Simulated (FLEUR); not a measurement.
**NiTe2: 7 runs along one coordinate**

System: NiTe2 (3 atoms in the cell).
Method: Kohn-Sham DFT of a periodic cell, PBE, all-electron, spin-polarised (FLEUR MaX-R8.1 (later development tree)).

The 7 runs differ only in the geometry, by an even scaling of the cell at fixed fractional positions. The structure derives from an entry of the Crystallography Open Database.

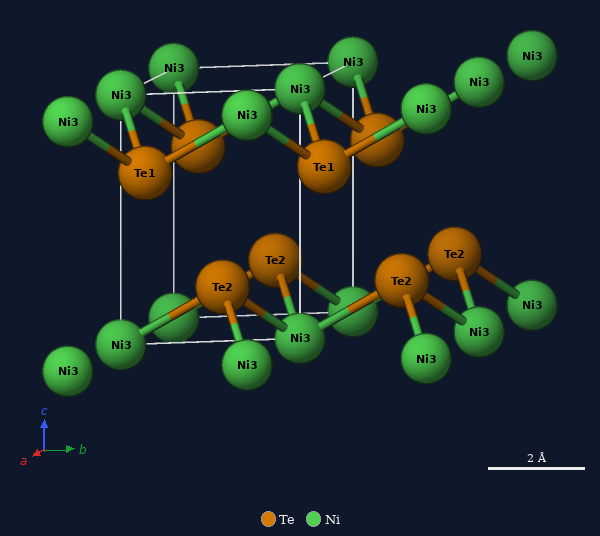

Figure 1. The structure of run 4 (ball-and-stick view of the cell of the calculation, repeated 2 × 2 × 1, seen slightly off an axis; atoms are numbered from 1 in the order of the input).

### Input of run 4
```
<?xml version="1.0" encoding="UTF-8" standalone="no"?>
<fleurInput fleurInputVersion="0.39">
   <comment>
      NiTe2                                                                                               
   </comment>
   <calculationSetup>
      <cutoffs Kmax="4.58" Gmax="14.2" GmaxXC="14.2" numbands="0"/>
      <scfLoop itmax="60" minDistance="0.00001" maxIterBroyd="15" imix="Anderson" alpha="0.05" precondParam="0.0" spinf="2.0" sdNocoIR="T"/>
      <coreElectrons ctail="T" frcor="F" kcrel="0" coretail_lmax="0"/>
      <xcFunctional name="pbe" relativisticCorrections="F"/>
      <magnetism jspins="2"/>
      <soc l_soc="F" theta="0.0" phi="0.0" spav="F"/>
      <expertModes spex="0" secvar="F"/>
      <geometryOptimization l_f="T" forcealpha="1.0" forcemix="BFGS" epsdisp="0.0005" epsforce="0.0002"/>
      <ldaU l_linMix="F" mixParam="0.05" spinf="1.0"/>
   </calculationSetup>
   <cell>
      <bzIntegration valenceElectrons="62.0" mode="hist" fermiSmearingEnergy="0.00183747">
         <kPointListSelection listName="default-1"/>
         <!-- k-points included here -->
         <xi:include xmlns:xi="http://www.w3.org/2001/XInclude" href="kpts.xml"> </xi:include>
      </bzIntegration>
      <!-- symmetry operations included here -->
      <xi:include xmlns:xi="http://www.w3.org/2001/XInclude" href="sym.xml"> </xi:include>
      <bulkLattice scale="1.0">
         <bravaisMatrix>
            <row-1>    7.2962325670806001     0.0000000000000000     0.0000000000000000</row-1>
            <row-2>   -3.6481162835403000     6.3187227549890048     0.0000000000000000</row-2>
            <row-3>    0.0000000000000000     0.0000000000000000    10.0098792820061995</row-3>
         </bravaisMatrix>
      </bulkLattice>
   </cell>
   <atomSpecies>
      <species name="Tellurium (Te)" element="Te" atomicNumber="52">
         <mtSphere radius="2.26" gridPoints="771" logIncrement="0.017"/>
         <atomicCutoffs lmax="9" lnonsphr="7"/>
         <electronConfig flipSpins="F">
            <coreConfig>(1s1/2) (2s1/2) (2p1/2) (2p3/2) (3s1/2) (3p1/2) (3p3/2) (4s1/2) (3d3/2) (3d5/2)</coreConfig>
            <valenceConfig>(4p1/2) (4p3/2) (5s1/2) (4d3/2) (4d5/2) (5p1/2) (5p3/2)</valenceConfig>
            <stateOccupation state="(5p1/2)" spinUp="0.666667" spinDown="0.666667"/>
            <stateOccupation state="(5p3/2)" spinUp="1.333333" spinDown="1.333333"/>
         </electronConfig>
         <energyParameters s="5" p="5" d="5" f="4"/>
         <lo type="SCLO" l="1" n="4" eDeriv="0"/>
         <lo type="SCLO" l="1" n="4" eDeriv="1"/>
         <lo type="SCLO" l="2" n="4" eDeriv="0"/>
         <lo type="SCLO" l="2" n="4" eDeriv="1"/>
         <lo type="SCLO" l="0" n="5" eDeriv="2"/>
         <lo type="SCLO" l="3" n="4" eDeriv="2"/>
      </species>
      <species name="Nickel (Ni1.000" element="Ni" atomicNumber="28">
         <mtSphere radius="2.14" gridPoints="727" logIncrement="0.017"/>
         <atomicCutoffs lmax="9" lnonsphr="7"/>
         <electronConfig flipSpins="F">
            <coreConfig>(1s1/2) (2s1/2) (2p1/2) (2p3/2)</coreConfig>
            <valenceConfig>(3s1/2) (3p1/2) (3p3/2) (4s1/2) (3d3/2) (3d5/2)</valenceConfig>
            <stateOccupation state="(3d3/2)" spinUp="1.6" spinDown="1.6"/>
            <stateOccupation state="(3d5/2)" spinUp="2.9" spinDown="1.9"/>
         </electronConfig>
         <energyParameters s="4" p="4" d="3" f="4"/>
         <lo type="SCLO" l="0" n="3" eDeriv="0"/>
         <lo type="SCLO" l="1" n="3" eDeriv="0"/>
         <lo type="SCLO" l="1" n="3" eDeriv="1"/>
         <lo type="SCLO" l="2" n="3" eDeriv="2"/>
         <lo type="SCLO" l="3" n="4" eDeriv="2"/>
      </species>
   </atomSpecies>
   <atomGroups>
      <atomGroup species="Tellurium (Te)">
         <relPos label="                   1">-1.000/3.000 1.000/3.000 -1.000/4.000</relPos>
         <relPos label="                   2">1.000/3.000 -1.000/3.000 1.000/4.000</relPos>
         <force calculate="T" relaxXYZ="TTT"/>
      </atomGroup>
      <atomGroup species="Nickel (Ni1.000">
         <relPos label="                   3">.0000000000 .0000000000 .0000000000</relPos>
         <force calculate="T" relaxXYZ="TTT"/>
      </atomGroup>
   </atomGroups>
   <output dos="F" band="F" slice="F">
      <checks vchk="F" cdinf="F"/>
      <bandDOS minEnergy="-.5*Htr" maxEnergy="0.5*Htr" sigma="0.015" storeEVData="T"/>
      <vacuumDOS vacdos="F" integ="F" star="F" nstars="0" locx1="0.0" locy1="0.0" locx2="0.0" locy2="0.0" nstm="0" tworkf="0.0"/>
      <unfoldingBand unfoldBand="F" supercellX="1" supercellY="1" supercellZ="1"/>
      <plotting iplot="0" polar="F">
         <plot TwoD="T" vec1="  1.0  0.0  0.0" vec2="  0.0  1.0  0.0" vec3="  0.0  0.0  1.0" zero="  0.0  0.0  0.0" file="plot"/>
      </plotting>
      <chargeDensitySlicing numkpt="0" minEigenval="0.0" maxEigenval="0.0" nnne="0" pallst="F"/>
      <specialOutput eonly="F"/>
      <moessbauerParams electricFieldGradient="T" isomerShift="T" coreHyperfine="T" valenceHyperfine="T"/>
      <magneticCircularDichroism mcd="F" energyLo="-10.0" energyUp="0.0"/>
   </output>
  <!-- We include the file relax.xml here to enable relaxations (see documentation) -->
  <xi:include xmlns:xi="http://www.w3.org/2001/XInclude" href="relax.xml"> <xi:fallback/> </xi:include>
</fleurInput>
```

Command:
```bash
inpgen -f crystal.txt -profile fastHighL; fleur_MPI
```

Lattice vectors (Å) and fractional positions of run 4:
```
   3.861000    0.000000    0.000000
  -1.930500    3.343724    0.000000
   0.000000    0.000000    5.297000
Te  0.666667  0.333333  0.750000
Te  0.333333  0.666667  0.250000
Ni  0.000000  0.000000  0.000000
```

Run 6 has the same physical settings and fractional positions; its lattice vectors (Å) are:
```
   3.911808    0.000000    0.000000
  -1.955904    3.387725    0.000000
   0.000000    0.000000    5.366705
```

### Results, with one run withheld

```tsv
run	volume per atom (Å³)	free energy per atom, from the lowest run given (meV)
1	21.427	33.33
2	21.883	16.76
3	22.339	6.07
4	22.795	0.68
5	23.251	0.00
6	23.707	?
7	24.163	10.76
```

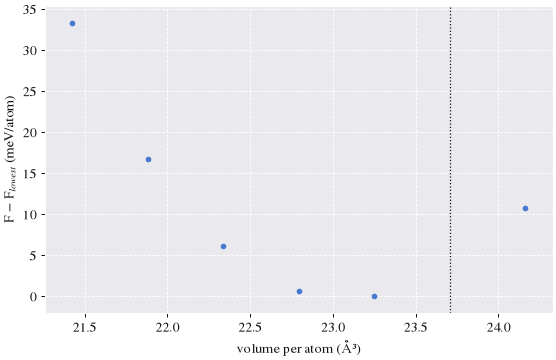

Figure 2. Free energy per atom of the runs given; the dotted line marks run 6.

Fit the runs given and predict run 6.

A cubic polynomial in V^(−2/3) (the Birch–Murnaghan form), fitted to the 6 runs given, misses them by at most 0.01 meV per atom. With x = V^(−2/3) − 0.12505 Å⁻², it reads F = 2.2334 + 2893.1 x + 8.4125e+05 x² + 2.5531e+06 x³ (meV per atom). At run 6 it gives 3.50 meV per atom, and the run itself gives 3.53. The fit has its minimum at 23.092 Å³ per atom, where V d²F/dV² gives 77.7 GPa. Cell shape and fractional positions are held, so this is the stiffness under even scaling; the relaxed bulk modulus wasn't computed and can be far lower in a crystal of layers, chains or molecules like this one.

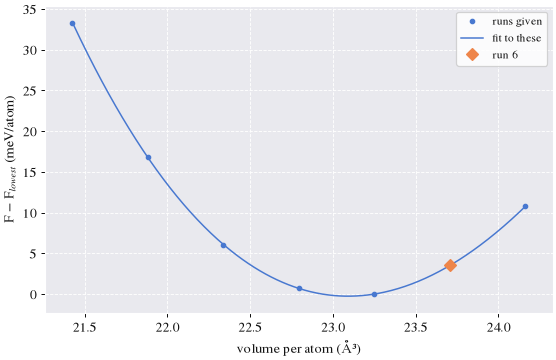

Figure 3. The fit and the withheld run.

### Output (run 6)
```
Welcome to FLEUR        (www.flapw.de)
      MaX-Release 8.1          (www.max-centre.eu)

 ========== k-point set info ==========
 Selected k-point list: default-1
 k-point list type: mesh
 8 x 8 x 5
 Number of k points: 40

 ------------Calculation Setup---------------------------
 Number of MPI-tasks      :            1
 Number of PE/node        :            1
 Number of OMP-threads    :            1
 Most efficient MPI parallelization for:
           1           2           4           5           8          10          20          40
 Additional eigenvalue parallelization possible
 Number of basis functions:          932
 Approximate size of matrices (H+S) per k-point:         0.013 GB
 --------------------------------------------------------

 Iteration:     1   Distance:      22.39717473 me/bohr^3

 Iteration:     2   Distance:      14.09543590 me/bohr^3

 Iteration:     3   Distance:      12.62028728 me/bohr^3

 Iteration:     4   Distance:       9.25561259 me/bohr^3

 Iteration:     5   Distance:      18.38599719 me/bohr^3

 Iteration:     6   Distance:      17.80229372 me/bohr^3

 Iteration:     7   Distance:       8.13480828 me/bohr^3

 Iteration:     8   Distance:       1.64850963 me/bohr^3

 Iteration:     9   Distance:       1.64344938 me/bohr^3

 Iteration:    10   Distance:       1.40666333 me/bohr^3

 Iteration:    11   Distance:       1.15105579 me/bohr^3

 Iteration:    12   Distance:       0.93362231 me/bohr^3

 Iteration:    13   Distance:       0.82427945 me/bohr^3

 Iteration:    14   Distance:       0.70712673 me/bohr^3

 Iteration:    15   Distance:       0.50620010 me/bohr^3

 Iteration:    16   Distance:       0.50076869 me/bohr^3

 Iteration:    17   Distance:       0.46351588 me/bohr^3

 Iteration:    18   Distance:       0.16859280 me/bohr^3

 Iteration:    19   Distance:       0.11469849 me/bohr^3

 Iteration:    20   Distance:       0.12230422 me/bohr^3

 Iteration:    21   Distance:       0.10306421 me/bohr^3

 Iteration:    22   Distance:       0.05329753 me/bohr^3

 Iteration:    23   Distance:       0.01943342 me/bohr^3

 Iteration:    24   Distance:       0.00727911 me/bohr^3

 Iteration:    25   Distance:       0.00259325 me/bohr^3

 Iteration:    26   Distance:       0.00060479 me/bohr^3

 Iteration:    27   Distance:       0.00085034 me/bohr^3

 Iteration:    28   Distance:       0.00009151 me/bohr^3

 Iteration:    29   Distance:       0.00005820 me/bohr^3

 Iteration:    30   Distance:       0.00005703 me/bohr^3

 Iteration:    31   Distance:       0.00005452 me/bohr^3

 Iteration:    32   Distance:       0.00002684 me/bohr^3

 Iteration:    33   Distance:       0.00001917 me/bohr^3

 Iteration:    34   Distance:       0.00001436 me/bohr^3

 Iteration:    35   Distance:       0.00000794 me/bohr^3

 ********************************************************************
 Run finished successfully
 Stop message:
   all done
 ********************************************************************
```

Wall time of the runs with 3 atoms in the input: PBE equation of state (6 runs), 10 to 15 min each; PBE single point, 15 min. They ran on one thread of Arm Neoverse V1. Each time covers all that its run computed. The hosts were shared, so the times are rough.
